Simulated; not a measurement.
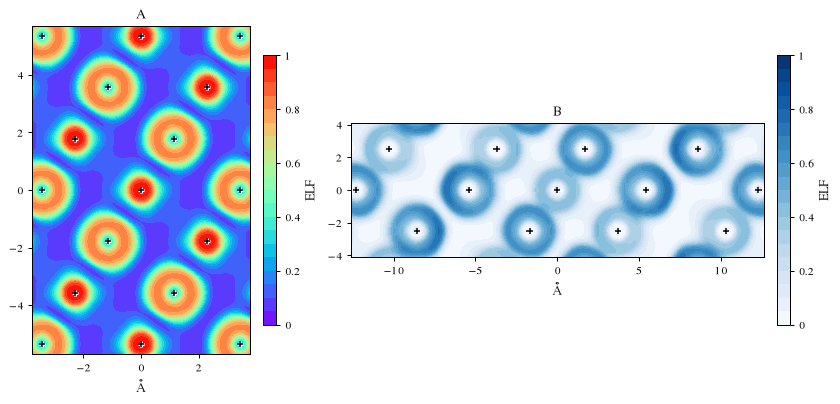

The electron localisation function of 2 systems, each on a plane through atoms (crosses mark nuclei in the plane).

Computed with DFT PBE, scalar-relativistic, plane waves, PAW.

System 1: GeSb4Te7, the (110) plane of the conventional cell. Space group P-3m1; a structure from a database of computed crystals, not necessarily the ambient phase.

```
Ge Sb Te
1.0
     4.32040    0.00000    0.00000
    -2.16020    3.74158    0.00000
     0.00000    0.00000   24.56976
Ge Sb Te
1 4 7
Direct
  0.00000 0.00000 0.50000
  0.66667 0.33333 0.91872
  0.33333 0.66667 0.34882
  0.33333 0.66667 0.08128
  0.66667 0.33333 0.65118
  0.33333 0.66667 0.84920
  0.66667 0.33333 0.15080
  0.00000 0.00000 0.72043
  0.66667 0.33333 0.43103
  0.33333 0.66667 0.56897
  0.00000 0.00000 0.00000
  0.00000 0.00000 0.27957
```

System 2: CoO, the (110) plane of the conventional cell. Space group R-3m; a structure from a database of computed crystals, not necessarily the ambient phase; spin-polarised.

```
Co O
1.0
     3.09069    0.00000    0.00000
    -1.54534    2.67661    0.00000
     0.00000    0.00000    6.89548
Co O
3 3
Direct
  0.00000 0.00000 0.00000
  0.66667 0.33333 0.33333
  0.33333 0.66667 0.66667
  0.33333 0.66667 0.16667
  0.00000 0.00000 0.50000
  0.66667 0.33333 0.83333
```

### Which map belongs to which system?

Panel A is system 2, CoO: the plane holds Co and O. Co–O (2.12 Å): the ELF peaks at about 0.80 in the valence shell of O, 0.6 Å from its nucleus, and is about 0.15 at the midpoint (no localised pair shows between them). Panel B is system 1, GeSb4Te7: the plane holds Ge, Sb and Te. Ge–Te (3.02 Å): the ELF peaks at about 0.65 in the valence shell of Te, 1.3 Å from its nucleus, and is about 0.55 at the midpoint.

Timing: of two timed runs behind this (inputs of 2 to 12 atoms), the shorter took 64 s of wall time and the longer 7.9 min, on 1 to 2 threads of AMD EPYC 7R43 (Zen 3) or Intel Xeon at 2.5 GHz (Skylake/Cascade Lake). Among them: PBE single point, 7.9 min on 2 threads. Launch command of the longer: `dft run input.yaml --threads 2 --pin off --max-ram 5120MiB --backend cpu --events-out ev --progress --plain --runs-dir out`. The hosts were shared, so the times are rough. The program was a development build.
